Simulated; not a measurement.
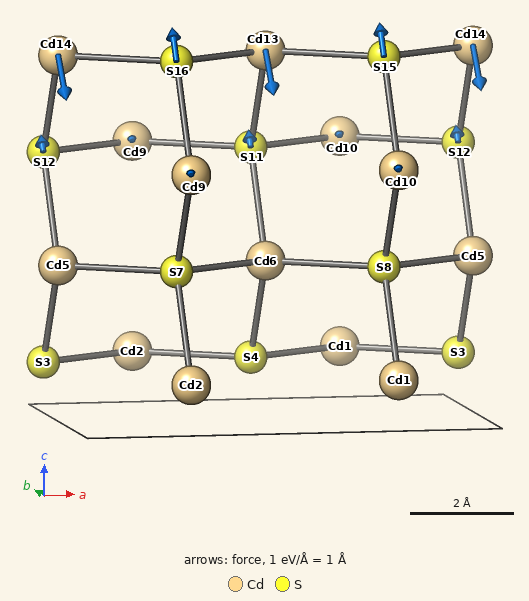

Starting geometry of a slab of composition CdS (cut from the F-43m phase) with the computed forces as blue arrows. Style: ball-and-stick. Shown: the cell of the calculation, outlined in the plane, without the vacuum (origin shifted), slightly off an axis.

Case: clean slab, lower planes held. The slab is the (1 1 0) face of CdS. 8 atoms are held fixed.

The calculation used DFT PBE+D3(BJ), scalar-relativistic, plane waves, PAW.

Input
```yaml
crystal:
  lattice:
    - [8.2750818144, 0.0, 0.0]
    - [0.0, 5.8513664658, 0.0]
    - [0.0, 0.0, 22.2063113608]
  atoms:
    - { symbol: Cd, position: [0.25, 0.5, 0.3602579406] }
    - { symbol: Cd, position: [0.75, 0.5, 0.3602579406] }
    - { symbol: S, position: [0.5, 0.25, 0.3602579406] }
    - { symbol: S, position: [0.0, 0.25, 0.3602579406] }
    - { symbol: Cd, position: [0.5, 0.0, 0.4534193135] }
    - { symbol: Cd, position: [0.0, 0.0, 0.4534193135] }
    - { symbol: S, position: [0.75, 0.75, 0.4534193135] }
    - { symbol: S, position: [0.25, 0.75, 0.4534193135] }
    - { symbol: Cd, position: [0.75, 0.5, 0.5465806865] }
    - { symbol: Cd, position: [0.25, 0.5, 0.5465806865] }
    - { symbol: S, position: [0.0, 0.25, 0.5465806865] }
    - { symbol: S, position: [0.5, 0.25, 0.5465806865] }
    - { symbol: Cd, position: [0.0, 0.0, 0.6397420594] }
    - { symbol: Cd, position: [0.5, 0.0, 0.6397420594] }
    - { symbol: S, position: [0.25, 0.75, 0.6397420594] }
    - { symbol: S, position: [0.75, 0.75, 0.6397420594] }
basis:
  ecutwfc: 420
kpoints:
  mp_grid: { grid: [2, 3, 1] }
hamiltonian:
  xc: pbe
  dispersion: d3bj
scf:
  occupations: { method: gaussian, width: 0.05 }
output:
  forces: true
  eigenvalues: true
  write_density: true
  write_potential: true
  elf: true
  volumetric_format: npy
relax:
  adjacent_minimum: "off"
  f_tol: 0.03
  max_steps: 70
  constraints: [{ sites: [0, 1, 2, 3, 4, 5, 6, 7] }]
efield:
  axis: 3
  dipole_correction: true
  ramp_width: 0.04
```

Launched with:
```bash
dft run input.yaml --threads 4 --pin off --max-ram 10240MiB --backend cpu --events-out ev --progress --plain --runs-dir out
```

Is this structure relaxed? If not, where do the atoms go?

Answer. It isn't relaxed: the largest force vector, on Cd atoms, is 1.15 eV/Å. The final displacements follow the starting forces only in part (cosine between the two patterns 0.82). The largest moves, 0.55 Å, are those of Cd13 and Cd14. Cd13 goes at 42° to the normal (−c side). Largest moves by element: Cd 0.55 Å, S 0.21 Å. The lattice vectors keep their values. Near-neighbour distances that change, for instance: Cd13–S15 2.534 → 2.468 Å, S7–Cd9 2.534 → 2.590 Å, S11–Cd13 2.534 → 2.483 Å, Cd5–S12 2.534 → 2.552 Å. Bond angles that change, for instance: Cd10–S15–Cd13 109.5° → 93.0°, Cd5–S12–Cd14 109.5° → 96.1°, S11–Cd13–S15 109.5° → 121.7°. Over 4 geometry steps the energy falls by 0.695 eV per cell of the calculation. The largest force component left free by the constraints goes from 0.83 to 0.013 eV/Å.

A run of the PBE+D3(BJ) relaxation behind this (16 atoms in its input) took 27 s on 4 threads of AMD EPYC 9R45 (Zen 5), with a peak memory of 2.2 GiB. The host was shared, so the time is rough. The program was a development build.
